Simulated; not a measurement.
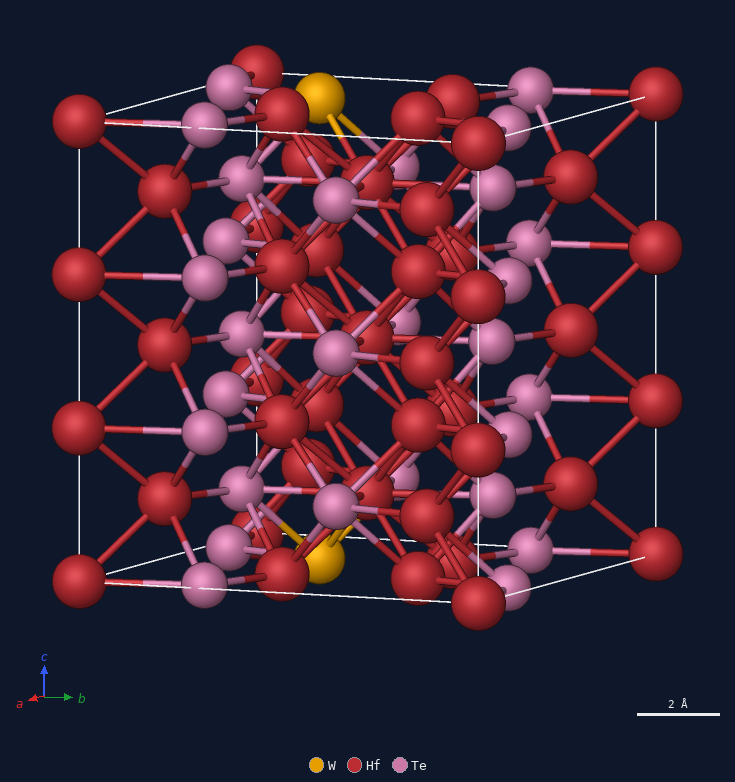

Fig. 1: The structure as given in the input (ball-and-stick view of the cell of the calculation, seen slightly off an axis). An atom can appear more than once, as a periodic image.

Single-point calculation, with input and output: Hf29WTe24 (part 1 of 2)

The run: single-point calculation of Hf29WTe24 (defect cell, 54 atoms in the cell). Method and program: DFT PBE, scalar-relativistic, plane waves, PAW, spin-polarised.

The structure derives from a Materials Project entry.

What the program printed
```
Engine: dft, aarch64-unknown-linux-gnu
Pseudopotentials: kind: paw
Pseudopotential: W, paw, valence charge 14, recommended cutoff 420 eV (normal), W.paw
Pseudopotential: Hf, paw, valence charge 26, recommended cutoff 420 eV (normal), Hf.paw
Pseudopotential: Te, paw, valence charge 16, recommended cutoff 420 eV (normal), Te.paw
Functional definition: PBE
  parameter kappa = 0.804
  parameter beta = 0.06672455060314922
  exchange = pbe_x(kappa = kappa, mu = beta*pi^2/3)
  correlation = pbe_c(beta = beta)
Crystal: 54 atoms, lattice volume = 1302.259 Å³
Basis set: ecut = 420 eV, 25377 PW (Γ), exchange–correlation on 144×144×160 points (8 copies of the dense FFT grid, shifted against one another)
Bands: 693, of which v1, the nominal top of the filled ones, is band 576 counted from 1 (575 counted from 0)
Symmetry: 1 space group operations
Space group: P1 (ITA 1), of the structure as read, at distance tolerance 1.1e-4 Å
Magnetic group: BNS 1.1 (UNI 1), of the structure as read, at distance tolerance 1.1e-4 Å
k-points: 1
Non-local potential: W, projectors of the file, l = 0: 3, l = 1: 2, l = 2: 2, l = 3: 1
Non-local potential: Hf, projectors of the file, l = 0: 3, l = 1: 2, l = 2: 2, l = 3: 3
Non-local potential: Te, projectors of the file, l = 0: 2, l = 1: 2, l = 2: 2, l = 3: 2
PAW form: soft (Blöchl's): semilocal exchange-correlation on the pseudo side does not see the compensation charge
PAW one-centre angular grid: W, 590 points (default); XC on 64 Gauss nodes
PAW one-centre angular grid: Hf, 590 points (default); XC on 64 Gauss nodes
PAW one-centre angular grid: Te, 590 points (default); XC on 64 Gauss nodes
Initial density: superposition of atomic densities (chi_scale 0.1, normalization cell, long waves kept (reshape's long-wave potential 0.39 eV rms))
Starting moments: Σ|m| = 1.77 μB on 15 of 54 sites
Initial wavefunctions: pseudopotential atomic-orbital guess
Functional: x = pbe(κ = 0.804, μ = 0.2195149727645171), c = pbe(β = 0.06672455060314922)
SCF iter   1: F=—  HF=-634016.502568 eV  |F-HF|=—  |Δ(HF+E_count)|=         —  Δρ=5.82e-2 (↑5.82e-2 ↓5.75e-2)  dr2=1.40e3  dr2_m=1.82e-2  M=0.618 μB ∫|m|=0.663 μB  β_m=0.30  ethr=3.10e-3  ⟨swp⟩=6.0  Hψ=4310  notcnv=0  defer=129
Mixer restart at iter 1: flushing history
preconditioner: auto → Kerker (q_TF=auto, 2.673 Å⁻¹)  [metal: Δε(μ)=0.013 eV  Ē_g=21.260 eV  σ=0.050 eV  W_gap=0.15  n_scr=420 (ndim 8)  ℏωp=33.6 eV  f_vac=0.023  D(μ)=75.59/eV (n_scr^D=754)]
spin=Collinear: Kerker preconditioning applied to the charge; magnetization (m = ρ↑ − ρ↓) channel mixes plain (no charge-response kernel on spin).
SCF iter   2: F=—  HF=-633951.279051 eV  |F-HF|=—  |Δ(HF+E_count)|=    6.52e1  Δρ=4.02e-2 (↑4.02e-2 ↓3.96e-2)  dr2=7.55e2  dr2_m=1.04e-2  M=0.606 μB ∫|m|=0.633 μB  β_m=0.59  ethr=3.10e-3  ⟨swp⟩=3.0  Hψ=2710  notcnv=0  defer=212
SCF iter   3: F=—  HF=-633867.764205 eV  |F-HF|=—  |Δ(HF+E_count)|=    8.35e1  Δρ=1.48e-2 (↑1.48e-2 ↓1.47e-2)  dr2=1.09e2  dr2_m=7.92e-4  M=0.569 μB ∫|m|=0.582 μB  β_m=0.54  ethr=3.10e-3  ⟨swp⟩=4.0  Hψ=3474  notcnv=0  defer=212
SCF iter   4: F=—  HF=-633854.177309 eV  |F-HF|=—  |Δ(HF+E_count)|=    1.36e1  Δρ=1.04e-2 (↑1.03e-2 ↓1.04e-2)  dr2=2.38e1  dr2_m=8.13e-4  M=0.216 μB ∫|m|=0.268 μB  β_m=0.63  ethr=3.10e-3  ⟨swp⟩=5.0  Hψ=3046  notcnv=0  defer=204
SCF iter   5: F=—  HF=-633856.927300 eV  |F-HF|=—  |Δ(HF+E_count)|=    2.75e0  Δρ=6.01e-3 (↑6.01e-3 ↓5.90e-3)  dr2=7.44e0  dr2_m=4.33e-4  M=0.191 μB ∫|m|=0.259 μB  β_m=0.80  ethr=2.07e-3  ⟨swp⟩=3.5  Hψ=2682  notcnv=0  defer=208
SCF iter   6: F=—  HF=-633856.552492 eV  |F-HF|=—  |Δ(HF+E_count)|=   3.75e-1  Δρ=2.90e-3 (↑2.90e-3 ↓2.80e-3)  dr2=2.26e0  dr2_m=5.93e-4  M=0.272 μB ∫|m|=0.304 μB  β_m=0.88  ethr=6.46e-4  ⟨swp⟩=3.0  Hψ=2184  notcnv=0  defer=212
SCF iter   7: F=—  HF=-633856.754187 eV  |F-HF|=—  |Δ(HF+E_count)|=   2.02e-1  Δρ=2.23e-3 (↑2.13e-3 ↓2.23e-3)  dr2=9.85e-1  dr2_m=5.94e-4  M=0.437 μB ∫|m|=0.477 μB  β_m=0.75  ethr=1.96e-4  ⟨swp⟩=5.0  Hψ=2671  notcnv=0  defer=211
SCF iter   8: F=—  HF=-633856.529791 eV  |F-HF|=—  |Δ(HF+E_count)|=   2.24e-1  Δρ=1.33e-3 (↑1.26e-3 ↓1.33e-3)  dr2=3.05e-1  dr2_m=6.92e-4  M=0.563 μB ∫|m|=0.612 μB  β_m=0.81  ethr=8.55e-5  ⟨swp⟩=2.0  Hψ=2555  notcnv=0  defer=211
SCF iter   9: F=—  HF=-633856.487437 eV  |F-HF|=—  |Δ(HF+E_count)|=   4.24e-2  Δρ=7.30e-4 (↑7.30e-4 ↓5.98e-4)  dr2=6.37e-2  dr2_m=9.28e-4  M=0.905 μB ∫|m|=0.997 μB  β_m=0.89  ethr=2.64e-5  ⟨swp⟩=3.5  Hψ=2078  notcnv=0  defer=211
SCF iter  10: F=—  HF=-633856.504542 eV  |F-HF|=—  |Δ(HF+E_count)|=   1.71e-2  Δρ=4.90e-4 (↑4.90e-4 ↓3.85e-4)  dr2=1.92e-2  dr2_m=1.09e-3  M=1.239 μB ∫|m|=1.382 μB  β_m=0.89  ethr=5.53e-6  ⟨swp⟩=2.0  Hψ=2644  notcnv=0  defer=212
SCF iter  11: F=—  HF=-633856.508272 eV  |F-HF|=—  |Δ(HF+E_count)|=   3.73e-3  Δρ=3.77e-4 (↑3.77e-4 ↓3.08e-4)  dr2=6.66e-3  dr2_m=7.94e-4  M=1.456 μB ∫|m|=1.648 μB  β_m=0.77  ethr=1.67e-6  ⟨swp⟩=2.0  Hψ=2534  notcnv=0  defer=212
SCF iter  12: F=—  HF=-633856.507342 eV  |F-HF|=—  |Δ(HF+E_count)|=   9.31e-4  Δρ=2.25e-4 (↑2.16e-4 ↓2.25e-4)  dr2=1.47e-3  dr2_m=4.25e-4  M=1.606 μB ∫|m|=1.845 μB  β_m=0.86  ethr=5.78e-7  ⟨swp⟩=2.0  Hψ=2534  notcnv=0  defer=212
SCF iter  13: F=—  HF=-633856.508792 eV  |F-HF|=—  |Δ(HF+E_count)|=   1.45e-3  Δρ=1.15e-4 (↑8.17e-5 ↓1.15e-4)  dr2=5.08e-4  dr2_m=7.62e-5  M=1.735 μB ∫|m|=2.038 μB  β_m=0.84  ethr=1.28e-7  ⟨swp⟩=3.0  Hψ=2697  notcnv=0  defer=212
SCF iter  14: F=—  HF=-633856.508877 eV  |F-HF|=—  |Δ(HF+E_count)|=   8.51e-5  Δρ=6.11e-5 (↑5.40e-5 ↓6.11e-5)  dr2=1.90e-4  dr2_m=3.05e-5  M=1.765 μB ∫|m|=2.089 μB  β_m=0.92  ethr=4.41e-8  ⟨swp⟩=4.0  Hψ=2803  notcnv=0  defer=208
SCF iter  15: F=—  HF=-633856.508962 eV  |F-HF|=—  |Δ(HF+E_count)|=   8.54e-5  Δρ=3.00e-5 (↑3.00e-5 ↓2.81e-5)  dr2=4.79e-5  dr2_m=6.59e-6  M=1.785 μB ∫|m|=2.126 μB  β_m=0.84  ethr=1.65e-8  ⟨swp⟩=2.0  Hψ=2515  notcnv=0  defer=208
SCF iter  16: F=—  HF=-633856.508994 eV  |F-HF|=—  |Δ(HF+E_count)|=   3.17e-5  Δρ=1.94e-5 (↑1.94e-5 ↓1.53e-5)  dr2=2.94e-5  dr2_m=1.06e-6  M=1.795 μB ∫|m|=2.146 μB  β_m=0.67  ethr=4.16e-9  ⟨swp⟩=3.0  Hψ=2610  notcnv=0  defer=208
SCF iter  17: F=—  HF=-633856.508984 eV  |F-HF|=—  |Δ(HF+E_count)|=   1.04e-5  Δρ=1.10e-5 (↑1.10e-5 ↓8.45e-6)  dr2=9.07e-6  dr2_m=6.75e-7  M=1.797 μB ∫|m|=2.149 μB  β_m=0.75  ethr=2.55e-9  ⟨swp⟩=2.0  Hψ=2536  notcnv=0  defer=208
SCF iter  18: F=—  HF=-633856.508986 eV  |F-HF|=—  |Δ(HF+E_count)|=   2.42e-6  Δρ=5.92e-6 (↑5.92e-6 ↓4.88e-6)  dr2=3.07e-6  dr2_m=2.02e-7  M=1.798 μB ∫|m|=2.153 μB  β_m=0.65  ethr=7.87e-10  ⟨swp⟩=2.0  Hψ=2530  notcnv=0  defer=208
SCF iter  19: F=—  HF=-633856.508986 eV  |F-HF|=—  |Δ(HF+E_count)|=   1.05e-7  Δρ=3.69e-6 (↑3.69e-6 ↓3.55e-6)  dr2=1.56e-6  dr2_m=7.51e-8  M=1.800 μB ∫|m|=2.156 μB  β_m=0.63  ethr=2.66e-10  ⟨swp⟩=2.0  Hψ=2530  notcnv=0  defer=208
SCF iter  20: F=—  HF=-633856.508986 eV  |F-HF|=—  |Δ(HF+E_count)|=   1.90e-7  Δρ=2.12e-6 (↑2.00e-6 ↓2.12e-6)  dr2=6.65e-7  dr2_m=1.74e-8  M=1.800 μB ∫|m|=2.157 μB  β_m=0.63  ethr=1.35e-10  ⟨swp⟩=2.0  Hψ=2127  notcnv=0  defer=208
SCF iter  21: F=—  HF=-633856.508986 eV  |F-HF|=—  |Δ(HF+E_count)|=   9.66e-9  Δρ=1.20e-6 (↑1.09e-6 ↓1.20e-6)  dr2=2.59e-7  dr2_m=4.23e-9  M=1.800 μB ∫|m|=2.158 μB  β_m=0.68  ethr=5.77e-11  ⟨swp⟩=2.0  Hψ=2503  notcnv=0  defer=208
SCF iter  22: F=—  HF=-633856.508986 eV  |F-HF|=—  |Δ(HF+E_count)|=   1.15e-8  Δρ=8.10e-7 (↑6.88e-7 ↓8.10e-7)  dr2=9.13e-8  dr2_m=2.07e-9  M=1.800 μB ∫|m|=2.158 μB  β_m=0.84  ethr=2.25e-11  ⟨swp⟩=2.0  Hψ=1702  notcnv=0  defer=208
SCF iter  23: F=-633856.508986 eV  HF=-633856.508986 eV  |F-HF|=6.16e-8  |Δ(HF+E_count)|=   2.26e-8  Δρ=6.44e-7 (↑6.44e-7 ↓5.82e-7)  dr2=5.66e-8  dr2_m=5.05e-10  M=1.800 μB ∫|m|=2.158 μB  ethr=7.93e-12  ⟨swp⟩=11.0  Hψ=8120  notcnv=0
SCF 1 converged in 23 iterations: F = -633856.508986 eV  dr2 = 5.66e-8
  greatest PAW one-centre occupation: 1.000 electrons in one spin orbital (limit 2), on the W atom at site 0 (counted from 0), in its partial waves of l = 0
```

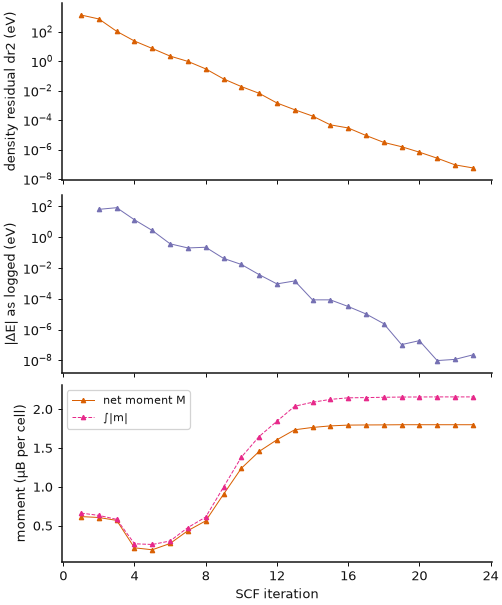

Fig. 2: Convergence of the self-consistent field: density residual dr2, size of the energy change and magnetic moment against the SCF iteration. The residual falls at every step. The net moment goes from 0.6 to 1.8 μB per cell.

```
SCF converged after 23 iterations
Magnetization: 1.8003 μB (576.9001 up, 575.0999 down)
Absolute magnetization: 2.1790 μB (∫|ρ↑−ρ↓|, with the PAW one-centre terms)
Spin contamination: 0.0160 ħ² per cell (⟨S²⟩ above its minimum at these occupations)
Per-site moments (μB) at R_I (Å): [(0.18381027528064584, 1.187358691068442), (0.011806907537009364, 1.2049070010722667), (0.06064875283382682, 1.2040836484974353), (0.011704478691813883, 1.2045681887959931), (0.07883666433362971, 1.215365318027004), (0.060677077178780923, 1.203951947265047), (0.017490696699438278, 1.203386376191645), (0.03406915503949583, 1.2095887910529095), (0.034371738349081665, 1.2002383158893863), (0.005248924125774469, 1.2065582126197205), (0.03412230916555796, 1.200147262094893), (0.03439186133016616, 1.209618934432655), (0.009196467749346798, 1.2046510602399725), (0.055112533521381825, 1.202953841628322), (0.010617161955741758, 1.2085808437804122), (0.0050107501895769145, 1.20536539854508), (0.010615750918662284, 1.2087094374658864), (0.055216507884049956, 1.2031219545033054), (0.005130378603701994, 1.1870810965177625), (0.07033272595849606, 1.205600376650686), (0.00015969888119276413, 1.2051873123303087), (0.06949878418067493, 1.202819592526035), (0.005197060616900076, 1.1875546943281354), (0.0696863554113834, 1.2028602298635251), (0.06238798165533167, 1.2742386932989578), (0.018505695082246303, 1.2676619228938606), (0.023510839952629425, 1.1941932543646168), (0.018528144233932887, 1.2673312757958801), (0.002572937251873044, 1.2655361059822416), (0.02348760437256484, 1.193930873865983), (0.011872131734290577, 1.1940679993534007), (0.00016995496259814772, 1.2076527706660576), (-0.0004816913407741352, 1.2086059995911562), (0.00014397845893552157, 1.2073275778237134), (-0.002160789956709787, 1.2079907700863153), (-0.0005033687629019754, 1.2082796717337416), (0.0015700833313707038, 1.203386376191645), (-0.0004002606950960563, 1.187358691068442), (-0.00028080118521755766, 1.2002383158893863), (0.0016307101011112568, 1.2065582126197205), (-0.00029812168837085743, 1.200147262094893), (-0.00040196136298443867, 1.1874497255110625), (0.005990717200883779, 1.2046510602399725), (0.00021242550215187108, 1.202953841628322), (0.003476729820175673, 1.2085808437804122), (-0.0007261997471144254, 1.20536539854508), (0.0034819897919695156, 1.2087094374658864), (0.00023035292077606249, 1.2031219545033054), (0.0008279373890623019, 1.1870810965177625), (0.0005563770823401802, 1.203951947265047), (0.0003353681068405137, 1.2051873123303087), (-0.002393879738590026, 1.202819592526035), (0.0008524952492012572, 1.1875546943281354), (-0.0023796761814527663, 1.2028602298635251)]
Free energy (F): -633856.508986 eV
Harris-Foulkes:  -633856.508986 eV  (|F-HF|=6.16e-8)
Internal energy: -633856.494023 eV  (E = F + TS)
E sigma→0 (E₀):  -633856.501505 eV
Entropy (-TS):   -0.014963 eV (-0.277 meV/atom)
Fermi energy:    16.655422 eV
--- Per-component energies (eV) ---
  E_band       = -5505.541478
  E_kinetic    = 17106.777541
  E_local      = -211489.228071  (includes V_loc(G=0)·N_el)
  E_nonlocal   = -43534.797544
  E_hartree    = 105418.567890
  E_xc         = -11962.800028
  E_vxc        = -10480.760968  (∫ρ·V_xc dr)
  E_paw        = -321350.683564  (= ΣΔE_a)
  E_vpaw       = 32055.306839  (= ΣTr[D̂ρ^β])
  E_aug_tail   = -0.004627  (compensation charges beyond the density's cutoff)
  E_ewald      = -168044.325619
  E_smearing   = -0.014963  (= −TS)
  E_closure    = -0.000000  (closes the sum)
  Σ components = -633856.508986   (vs F -633856.508986, Δ=0.00e0)
--- Forces (eV/Å), atoms counted from 1 ---
  atom   1  W      0.00624581     0.00207311     0.00168598
  atom   2  Hf    -0.00306070    -0.00933373     0.00017656
  atom   3  Hf     0.00154353    -0.00231955     0.00164312
  atom   4  Hf    -0.00311577    -0.00820027     0.00078944
  atom   5  Hf     0.00499235    -0.00503177    -0.00236331
  atom   6  Hf     0.00530671    -0.00256743    -0.00471232
  atom   7  Hf     0.00047212     0.01549056     0.00016566
  atom   8  Hf    -0.00518097     0.00725838     0.00275856
  atom   9  Hf     0.00269975     0.00420558    -0.00219877
  atom  10  Hf    -0.00564775     0.00181704    -0.00159327
  atom  11  Hf    -0.00135061    -0.00011385     0.00710389
  atom  12  Hf    -0.00692985     0.00753324    -0.01011476
  atom  13  Hf     0.00169482    -0.01048234    -0.00099358
  atom  14  Hf     0.00504248    -0.00338600     0.00115601
  atom  15  Hf    -0.00158343     0.00004718    -0.00531541
  atom  16  Hf     0.00881874    -0.00089014    -0.00130617
  atom  17  Hf     0.00408282     0.00056543     0.00695106
  atom  18  Hf     0.00570938    -0.00870196    -0.00211299
  atom  19  Hf    -0.00546392    -0.00014086    -0.00242257
  atom  20  Hf    -0.01892789    -0.00196687     0.00044895
  atom  21  Hf     0.00082090    -0.00127907    -0.00103662
  atom  22  Hf     0.00177783    -0.00137876     0.00624353
  atom  23  Hf     0.00132571     0.00450167     0.00054327
  atom  24  Hf     0.00055598    -0.00142422    -0.00488037
  atom  25  Hf    -0.00031706     0.00416445     0.00401718
  atom  26  Hf     0.00044173     0.00354535    -0.00075698
  atom  27  Hf    -0.00148261    -0.00226828    -0.00870401
  atom  28  Hf     0.00211314     0.00483681     0.00504629
  atom  29  Hf     0.00339760     0.00427909    -0.00220952
  atom  30  Hf    -0.00040967     0.00223596     0.00782677
  atom  31  Te     0.00371875     0.00883399    -0.00969590
  atom  32  Te     0.00289833     0.00125666    -0.00106729
  atom  33  Te     0.00483819     0.00343392     0.00848833
  atom  34  Te    -0.00469598     0.00010521    -0.00278728
  atom  35  Te    -0.01082182    -0.00312528     0.00081879
  atom  36  Te     0.00667098    -0.00155961     0.00130285
  atom  37  Te     0.00411092    -0.00450955    -0.00367359
  atom  38  Te    -0.00318002     0.00331035    -0.00820031
  atom  39  Te    -0.00160774     0.00610765    -0.01846537
  atom  40  Te    -0.00242426     0.00487776    -0.00307828
  atom  41  Te    -0.00178899     0.00991447     0.01350415
  atom  42  Te    -0.00085341     0.00235583     0.02710645
  atom  43  Te    -0.00335373     0.00255334    -0.00529575
  atom  44  Te     0.00001387    -0.00130266     0.00066517
  atom  45  Te    -0.00079342    -0.00016224    -0.00446420
  atom  46  Te     0.00090069    -0.00228947    -0.00007099
  atom  47  Te    -0.00254755    -0.00260462     0.00011302
  atom  48  Te    -0.00098125    -0.00240720     0.00913363
  atom  49  Te     0.00175123    -0.00402808    -0.00235918
  atom  50  Te     0.00648017    -0.00366248     0.00035034
  atom  51  Te     0.00250167    -0.00755125    -0.00285626
  atom  52  Te    -0.00200903    -0.00014932    -0.00375607
  atom  53  Te    -0.00123228    -0.00844316     0.01426062
  atom  54  Te    -0.00109029    -0.00387248    -0.00580925
  max |Σ_I F_I| component: 1.51e-4 eV/Å
--- Band table (eV) ---
```

The run behind this (54 atoms in its input) took 4.2 min of wall time on 8 threads of Arm Neoverse N1, with a peak memory of 4.3 GiB. Command: `dft run input.yaml --threads 8 --pin off --max-ram 16384MiB --backend cpu --events-out ev --progress --plain --runs-dir out`. The host was shared with other jobs. The program was a development build.
